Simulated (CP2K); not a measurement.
# TiBr$_{2}$: 6 runs along one coordinate

System: TiBr$_{2}$ (3 atoms in the cell).
Method: Kohn-Sham DFT of a periodic cell, PBE, GTH-PBE with UZH-TZVP basis, no spin polarisation (CP2K 2026.2).

The 6 runs differ only in the geometry, by an even scaling of the cell at fixed fractional positions. The structure derives from an entry of the Crystallography Open Database.

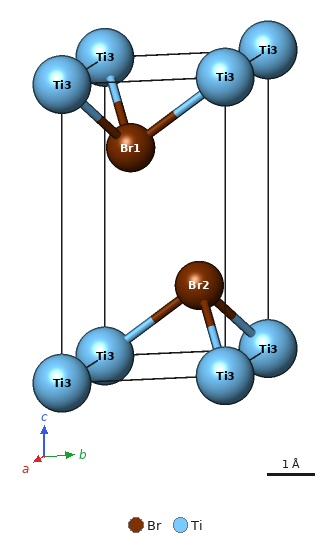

Figure 1. The structure of run 4 (ball-and-stick view of the cell of the calculation, seen slightly off an axis; atoms are numbered from 1 in the order of the input).

**Input of run 4**
```
&GLOBAL
  PROJECT tibr2_eos
  RUN_TYPE ENERGY_FORCE
  PRINT_LEVEL LOW
&END GLOBAL
&FORCE_EVAL
  METHOD QS
  STRESS_TENSOR ANALYTICAL
  &DFT
    BASIS_SET_FILE_NAME BASIS_MOLOPT_UZH
    POTENTIAL_FILE_NAME POTENTIAL_UZH
    WFN_RESTART_FILE_NAME previous-RESTART.kp
    &MGRID
      CUTOFF 450
      REL_CUTOFF 60
      NGRIDS 4
    &END MGRID
    &QS
      METHOD GPW
      EPS_DEFAULT 1.0E-10
    &END QS
    &KPOINTS
      SCHEME MONKHORST-PACK 8 8 4
      GAMMA_CENTERED T
      SYMMETRY T
      SYMMETRY_BACKEND SPGLIB
    &END KPOINTS
    &SCF
      SCF_GUESS RESTART
      EPS_SCF 1.0E-6
      MAX_SCF 100
      ADDED_MOS 15
      CHOLESKY OFF
      EPS_EIGVAL 1.0E-7
      &DIAGONALIZATION ON
        ALGORITHM STANDARD
      &END DIAGONALIZATION
      &MIXING ON
        METHOD BROYDEN_MIXING
        ALPHA 0.4
        BETA 1.5
        NBUFFER 8
      &END MIXING
      &SMEAR ON
        METHOD FERMI_DIRAC
        ELECTRONIC_TEMPERATURE [K] 580.226
      &END SMEAR
    &END SCF
    &XC
      &XC_FUNCTIONAL PBE
      &END XC_FUNCTIONAL
    &END XC
    &PRINT
      &KPOINTS ON
      &END KPOINTS
      &MULLIKEN ON
      &END MULLIKEN
      &MO ON
        ENERGIES T
        OCCUPATION_NUMBERS T
        &EACH
          QS_SCF 0
        &END EACH
        ADD_LAST NUMERIC
      &END MO
    &END PRINT
  &END DFT
  &SUBSYS
    &CELL
      A 3.6530338130 0.0000000000 0.0000000000
      B -1.8265169065 3.1636200829 0.0000000000
      C 0.0000000000 0.0000000000 6.5349946305
      PERIODIC XYZ
    &END CELL
    &COORD
      SCALED
      Br  0.6666666667 0.3333333333 0.7500000000
      Br  0.3333333333 0.6666666667 0.2500000000
      Ti  0.0000000000 0.0000000000 0.0000000000
    &END COORD
    &KIND Br
      BASIS_SET TZVP-MOLOPT-PBE-GTH-q7
      POTENTIAL GTH-PBE-q7
    &END KIND
    &KIND Ti
      BASIS_SET TZVP-MOLOPT-PBE-GTH-q12
      POTENTIAL GTH-PBE-q12
    &END KIND
    &PRINT
      &ATOMIC_COORDINATES ON
      &END ATOMIC_COORDINATES
      &CELL ON
      &END CELL
    &END PRINT
  &END SUBSYS
  &PRINT
    &FORCES ON
    &END FORCES
    &STRESS_TENSOR ON
    &END STRESS_TENSOR
  &END PRINT
&END FORCE_EVAL
```

Command:
```bash
OMP_NUM_THREADS=1 cp2k.psmp -i tibr2_eos.inp -o tibr2_eos.out
```

Lattice vectors (Å) and fractional positions of run 4:
```
   3.653034    0.000000    0.000000
  -1.826517    3.163620    0.000000
   0.000000    0.000000    6.534995
Br  0.666667  0.333333  0.750000
Br  0.333333  0.666667  0.250000
Ti  0.000000  0.000000  0.000000
```

Run 5 differs from it as follows:
```diff
-      A 3.6530338130 0.0000000000 0.0000000000
-      B -1.8265169065 3.1636200829 0.0000000000
-      C 0.0000000000 0.0000000000 6.5349946305
+      A 3.6767554765 0.0000000000 0.0000000000
+      B -1.8383777382 3.1841636461 0.0000000000
+      C 0.0000000000 0.0000000000 6.5774308496
```

**Results, with one run withheld**

| run | volume per atom (Å³) | free energy per atom, from the lowest run given (meV) | pressure (GPa) |
| --- | --- | --- | --- |
| 1 | 23.200 | 9.87 | 3.01 |
| 2 | 23.694 | 2.81 | 1.60 |
| 3 | 24.187 | 0.00 | 0.35 |
| 4 | 25.175 | 4.61 | −1.76 |
| 5 | 25.668 | ? | ? |
| 6 | 26.162 | 20.84 | −3.44 |

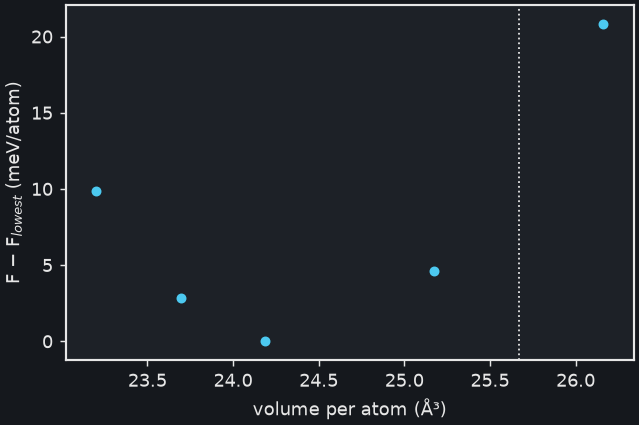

Figure 2. Free energy per atom of the runs given; the dotted line marks run 5.

Estimate the energy of run 5 from the others.

A cubic polynomial in V^(−2/3) (the Birch–Murnaghan form), fitted to the 5 runs given, misses them by at most 0.05 meV per atom. With x = V^(−2/3) − 0.11872 Å⁻², it reads F = −0.096903 − 514.22 x + 6.7318e+05 x² + 2.1535e+06 x³ (meV per atom). At run 5 it gives 11.45 meV per atom, and the run itself gives 11.44. The slope of the fit gives a pressure −dF/dV of −2.65 GPa there, and the run prints −2.65 GPa. The fit has its minimum at 24.329 Å³ per atom, where V d²F/dV² gives 56.1 GPa. Cell shape and fractional positions are held, so this is the stiffness under even scaling; the relaxed bulk modulus wasn't computed and can be far lower in a crystal of layers, chains or molecules like this one.

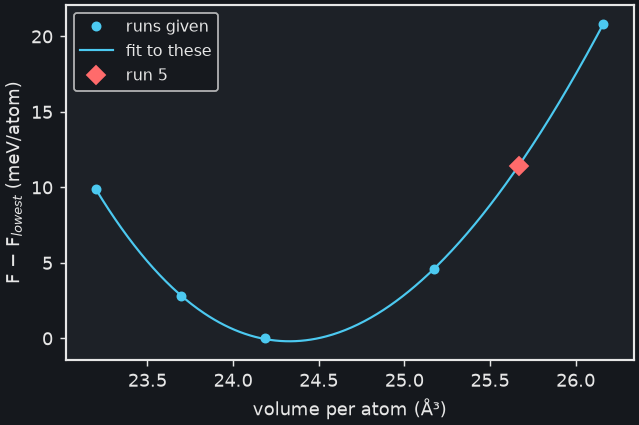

Figure 3. The fit and the withheld run.

**Some lines of the output (run 5)**
```
[...]
 CELL| Volume [angstrom^3]:                                            77.004556
 CELL_REF| Volume [angstrom^3]:                                        77.004556
                        Smear method:                                FERMI_DIRAC
  Step     Update method      Time    Convergence         Total energy    Change
  Fermi energy:                                                 0.21758495565606
  Total energy:                                               -85.00902855591836
  Total energy (extrapolated to T->0):                        -85.00844600431166
 MO| E(Fermi):            0.217585 a.u.          5.920788 eV
```

Run times: 6 timed runs behind this (PBE single point; inputs of 3 atoms) needed 31 to 47 s of wall time each (median 34 s), on one thread of Intel Xeon at 2.7 GHz. The hosts were shared with other jobs, which can slow a run.
